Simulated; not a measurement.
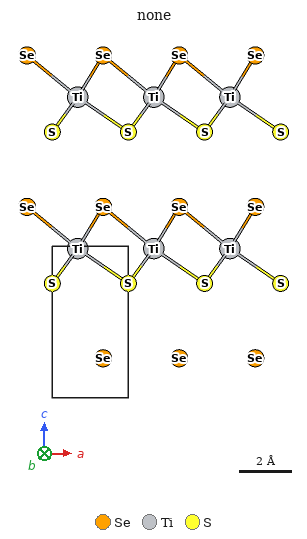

A crystal of TiSeS (set up in P3m1), relaxed (cell and atoms) with several dispersion corrections. The picture shows the result with none. A ball-and-stick model of the cell of the calculation, repeated 3 × 1 × 2 with one cell outlined, seen along the b axis.

Computed with an electronic-structure code: PBEsol, built-in PAW. (plane-wave cutoff 420 eV; k-point mesh 9 × 9 × 5; occupations fermi-dirac; smearing width 0.05 eV; no spin polarisation; cell and atoms relaxed; force threshold 0.01 eV/Å)

| dispersion correction | volume (Å³/atom) | a (Å) | c (Å) |
| --- | --- | --- | --- |
| none | 19.712 | 3.409 | 5.876 |
| D3(BJ)-ATM | 18.134 | 3.361 | 5.560 |
| D3(BJ) | 17.966 | 3.354 | 5.534 |
| D4 | ? | ? | ? |

Q: Estimate the missing row from the others, and compare with the calculation.

A: With D4 the volume falls between D3(BJ)-ATM (18.134) and none (19.712). The calculation gives 18.730 Å³/atom (a = 3.384 Å, c = 5.666 Å). In order of volume: D3(BJ) < D3(BJ)-ATM < D4 < none; the spread is 9.7 %.

Whether another phase lies lower wasn't checked.

Limits of the set-up: without a dispersion correction the spacing of layers or molecules that only dispersion holds together is unreliable.

Timing: 4 timed runs behind this (inputs of 3 atoms) took 54 to 69 s of wall time each, on 2 threads of Intel Xeon at 2.5 GHz (Skylake/Cascade Lake). For example: PBEsol cell relaxation, 54 s; PBEsol+D4 cell relaxation, 56 s; PBEsol+D3(BJ) cell relaxation, 69 s. This isn't a like-for-like benchmark. The hosts were shared with other jobs. The program was a development build.
